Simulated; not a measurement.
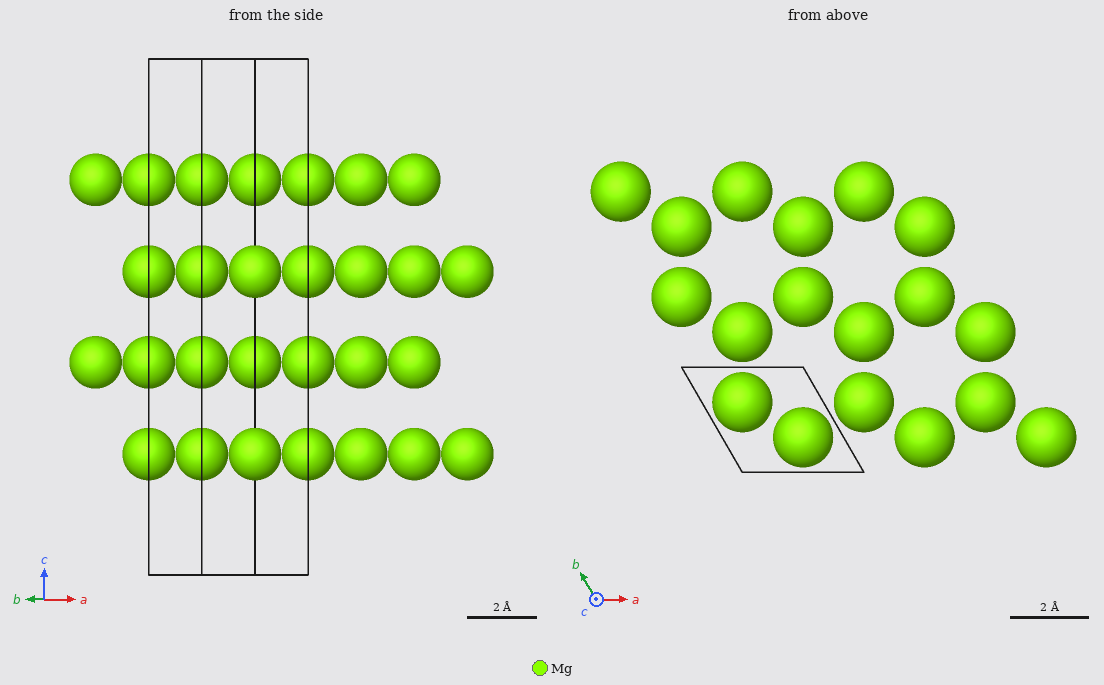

A spheres-only picture of a periodic slab, seen from the side and from above. The surface normal points up in side views; the box is the simulation cell. 3×3 cells are drawn in the plane, with atoms at the edges repeated.

The cell holds 4 Mg.

### What height do the atoms span?

About 8 Å from the lowest to the highest atom, with about 7 Å of vacuum to the next image.

### Count the planes and say what each contains, starting at the top.

Four planes: Mg / Mg / Mg / Mg.

Origin of the cell: a structure based on an entry of the Materials Project. It was relaxed with DFT PBE, scalar-relativistic, plane waves, PAW.

The PBE cell relaxation behind this (4 atoms in its input) took 12 s of wall time on 2 threads of Intel Xeon Platinum 8488C (Sapphire Rapids), with a peak memory of 0.54 GiB. The host was shared, and the program was a development build.
